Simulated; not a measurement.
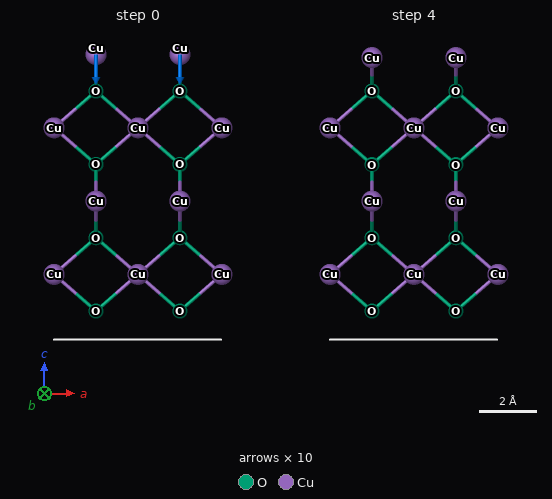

The structure of a slab of composition CuO (cut from the Cccm phase) before (left) and after (right) a constrained relaxation, at one scale. The blue arrows give the displacements, 10 times their true length.

A ball-and-stick model of the 2 × 3 repeat of the cell, outlined in the plane, without the vacuum, seen along the b axis.

Case: clean slab, lower half held. The slab is the (0 0 1) face of CuO. 4 atoms are held fixed.

Level of theory: DFT PBE, scalar-relativistic, plane waves, PAW. (plane-wave cutoff 420 eV; k-point mesh 10 × 10 × 1; occupations gaussian; smearing width 0.1 eV; no spin polarisation; dipole correction; atoms relaxed in a fixed cell; force threshold 0.03 eV/Å; at most 70 steps)

Summarise the run.

The energy falls by 36.3 meV per cell of the calculation in 4 geometry steps. The largest force component left free by the constraints goes from 0.64 to 0.0007 eV/Å. The atom that moves furthest is a Cu atom (0.11 Å along the normal (−c)). By element the largest moves are Cu 0.11 Å, O 0.01 Å. The cell doesn't change. Near-neighbour distances that change, for instance: Cu–O 1.958 → 1.886 Å. Bond angles that change, for instance: Cu–O–Cu 97.7° → 102.9°, O–Cu–O 97.7° → 102.9°.

A run of the PBE relaxation behind this (8 atoms in its input) took 4.2 min (wall time) on 2 threads of Arm Neoverse V1, with a peak memory of 0.78 GiB. Launch command: `dft run input.yaml --threads 2 --pin off --max-ram 5120MiB --backend cpu --events-out ev --progress --plain --runs-dir out`. The host was shared with other jobs. The program was a development build.
